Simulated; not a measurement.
The structure in question:

```yaml
crystal:
  lattice:
    - [4.51529, 0.00000, 0.00000]
    - [-2.25765, 3.91036, 0.00000]
    - [0.00000, 0.00000, 2.79879]
  atoms:
    - { symbol: Ti, position: [0.00000, 0.00000, 0.00000] }
    - { symbol: Ti, position: [0.33333, 0.66667, 0.50000] }
    - { symbol: Ti, position: [0.66667, 0.33333, 0.50000] }
```

Question: What does this file describe?

Answer: The element is titanium. The lattice is primitive hexagonal and the space group P6/mmm (No. 191). It belongs to the family called ω phase (AlB₂-like). The cell holds three atoms. The coordination, counted out to bonding distance, is Ti 2 to 5 (mean 4.0). Some metal-metal contacts may not be counted.

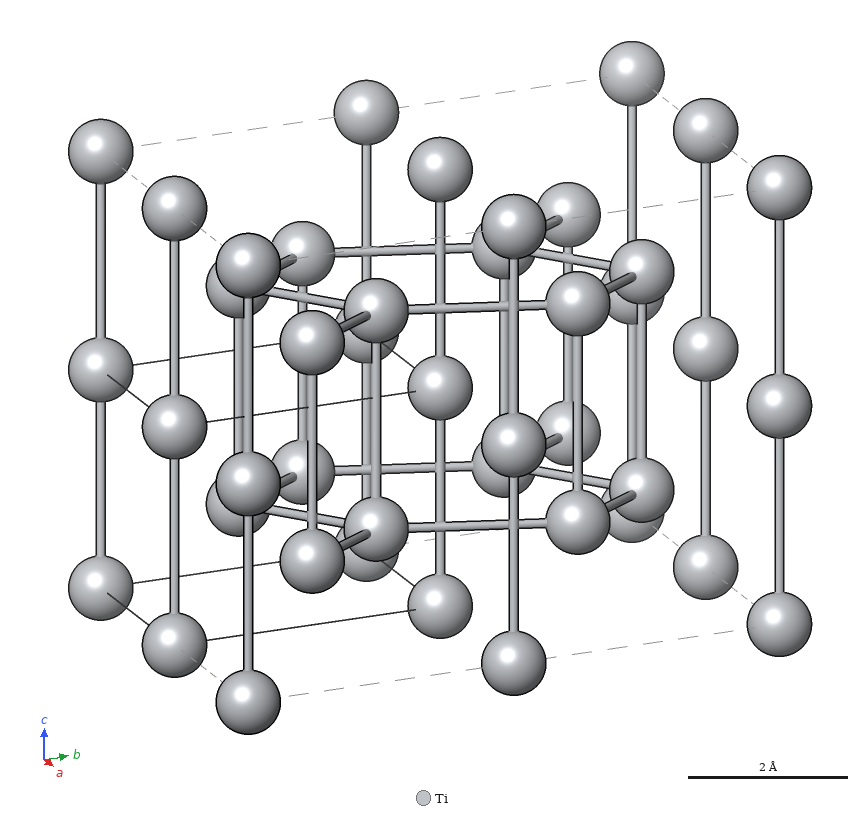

Ball-and-stick drawing of the structure, looking slightly off an axis. A 2×2×2 array of cells is drawn; the conventional unit cell has the solid edges.

Source of the structure: a structure listed in the Materials Project. Earlier steps of the study, as a rule a relaxation of our own, may have changed the cell and positions, so they can lie some per cent off the listed ones. It was run through an electronic-structure code as a DFT input.

Run time: the PBEsol single point behind this (6 atoms in its input) took 37 s (wall time) on 2 threads of AMD EPYC (Zen 3), with a peak memory of 0.92 GiB. Command: `dft run input.yaml --threads 2 --pin off --max-ram 5120MiB --backend cpu --events-out ev --progress --plain --runs-dir out`. The host was shared, and the program was a development build.
